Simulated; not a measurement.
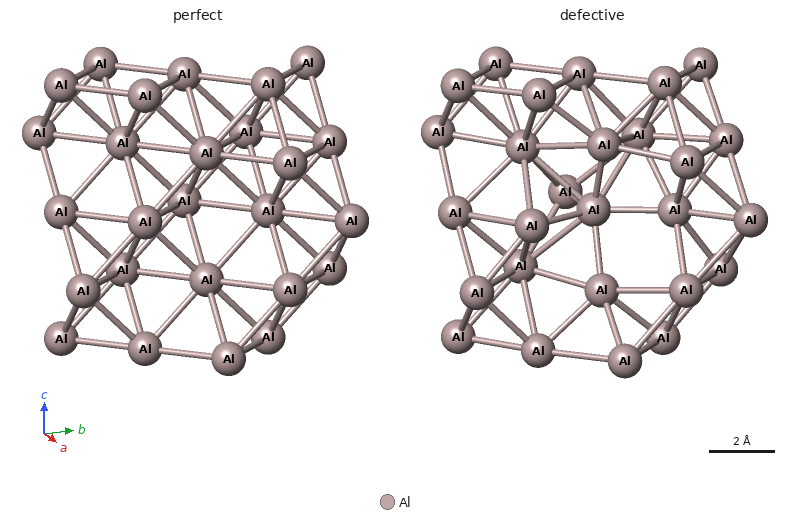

Left: perfect Al. Right: the same region with one point defect, after relaxing the atoms in a supercell of 63 sites. Style: ball-and-stick. Shown: the atoms within 6.0 Å of one point, in a slice 4.2 Å thick across the line of sight, slightly off an axis.

Computed with an electronic-structure code, DFT PBE, scalar-relativistic, plane waves, PAW. Settings: plane-wave cutoff 420 eV; k-point mesh 3 × 3 × 3; occupations gaussian; smearing width 0.1 eV; no spin polarisation. The cell is small and the k-mesh coarse, so the numbers are rough. The axes drawn are those of the host's conventional cell.

Question: What kind of defect was made?

Answer: An extra aluminium atom is put between the host's atoms (an interstitial).

The charge state of the cell is 0.

Question: What does the relaxation do around it?

Answer: The Al atom starts at a place that has, in the undisturbed host, about 6 Al at 2.02 Å around it and ends with 6 Al at 2.40 to 2.80 Å. Of the host's atoms, an aluminium atom moves furthest from its site, by 1.20 Å. The Al atom itself moves about 0.76 Å from where it was put, the exact value depending on how a shift of the host is counted.

Wall times, where recorded: PBE single point (63 atoms), 35 s; PBE relaxation (64 atoms), 22 min. They ran on 8 threads of AMD EPYC 7571. Launch command: `dft run input.yaml --threads 8 --pin off --max-ram 20480MiB --backend cpu --events-out ev --progress --plain --runs-dir out`. This isn't a like-for-like benchmark. The machines were shared with other jobs. The program was a development build.
